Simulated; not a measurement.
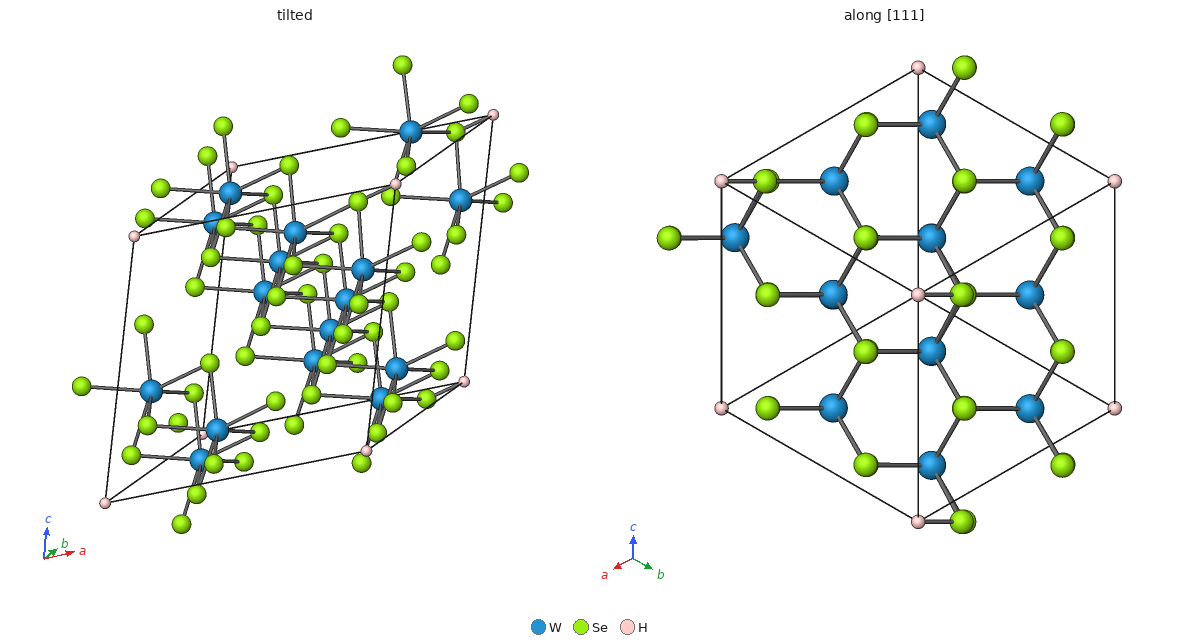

Structure drawing (ball-and-stick), viewed slightly off an axis and along [111]. The edges of the simulation cell are marked. Some neighbours outside the box are added. Cell: a = 9.596 Å, b = 9.596 Å, c = 9.596 Å, α = 72.58°, β = 72.58°, γ = 72.58°.

Give a description of the structure.

Chemical formula HW₁₂Se₂₄. No symmetry beyond translations is left (P1). The cell holds 37 atoms (1 H, 12 W, 24 Se), Z = 1. Each W atom is coordinated by six Se in a distorted trigonal prismatic arrangement at about 2.5 to 2.7 Å. Around each H lies one Se at about 1.6 Å. Not all metal-metal contacts are counted. The bonds build HW12Se24 layers parallel to (111).

The initial geometry was a structure listed in the Materials Project, repeated into a supercell with a point defect put in. The atoms were relaxed in a fixed cell with DFT PBE+D3(BJ), scalar-relativistic, plane waves, PAW.

The PBE+D3(BJ) relaxation behind this (37 atoms in its input) needed 16 min (wall time) on 4 threads of AMD EPYC 9R45 (Zen 5), with a peak memory of 5.4 GiB. The host was shared, so the time is rough. The program was a development build.
